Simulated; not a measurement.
# Eu: what the fields show

Input file:

```
crystal:
  lattice:
    - [0.0, 2.8260082519, 2.8260082519]
    - [2.8260082519, 0.0, 2.8260082519]
    - [2.8260082519, 2.8260082519, 0.0]
  atoms:
    - { symbol: Eu, position: [0.0, 0.0, 0.0], spin: 7.0 }
hamiltonian:
  xc: pbe
  pseudopotentials: { kind: paw }
magnetization:
  spin_polarized: true
kpoints:
  mp_grid: { grid: [8, 8, 8] }
scf:
  occupations: { method: fermi_dirac, width: 0.05 }
output:
  forces: true
  stress: true
  eigenvalues: true
  write_density: true
  write_potential: true
  elf: true
  volumetric_format: npy
```

Command:

```sh
dft run input.yaml --threads 2 --pin off --max-ram 5120MiB --backend cpu --events-out ev --progress --plain --runs-dir out
```

Below, planes, directions and counts refer to the conventional cell (a = 5.65 Å, b = 5.65 Å, c = 5.65 Å, α = 90.00°, β = 90.00°, γ = 90.00°).

Space group Fm-3m; a cell that goes back to a database of computed crystals (as listed there, or changed since), not necessarily the ambient phase; no Hubbard U on the f states and no spin–orbit coupling; spin-polarised.

Level of theory: Kohn-Sham DFT of a periodic cell, PBE, built-in PAW.

The density is the valence pseudo-density of a PAW calculation; it isn't the true density close to the nuclei.

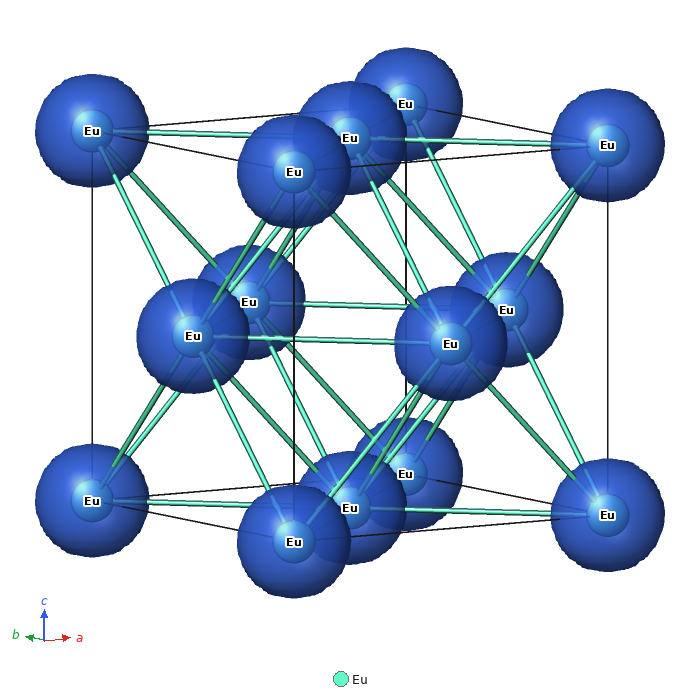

Figure 1. Isosurfaces of the spin density at +0.3 (blue) and −0.3 e/Å³ (red), seen at an oblique angle. Sticks mark near contacts.

**Where is the spin, and how is it ordered?**

The largest spin moments sit on Eu: +7.2 μB (×4) in one cell of 4 atoms: parallel main moments, as the calculation's own cell holds one site of this kind. The cell of the calculation (1 atoms) carries 7.5 μB of net spin moment. Only one sign reaches the isovalue.

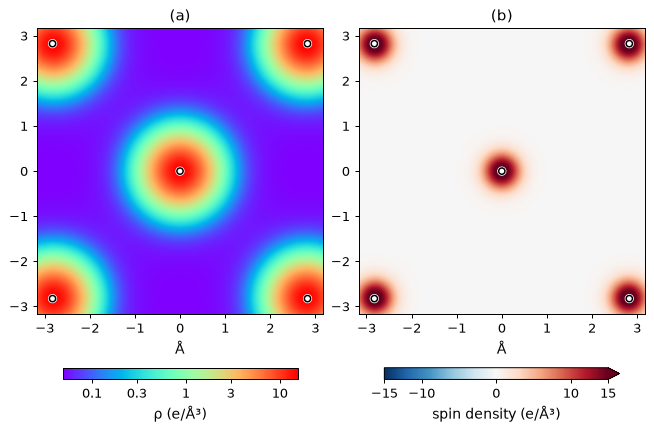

Figure 2. (a) valence pseudo-density; (b) magnetisation density (up minus down) on the (010) plane of the conventional cell. Circles mark the nuclei in the plane (Eu).

**Describe what can be read from this map.**

- The plane passes through Eu nuclei.
- Eu–Eu (4.00 Å): ρ is about 0.06 e/Å³ halfway.
- Between the atoms the lowest density in this plane is 0.05 e/Å³.

**Does the calculation give a band gap?**

It is metallic or semimetallic at this level of theory: no gap opens.

Run time: the PBE single point behind this took 2.8 s of wall time on 2 threads of Arm Neoverse V1, with a peak memory of 0.35 GiB. The host was shared, and the program was a development build.
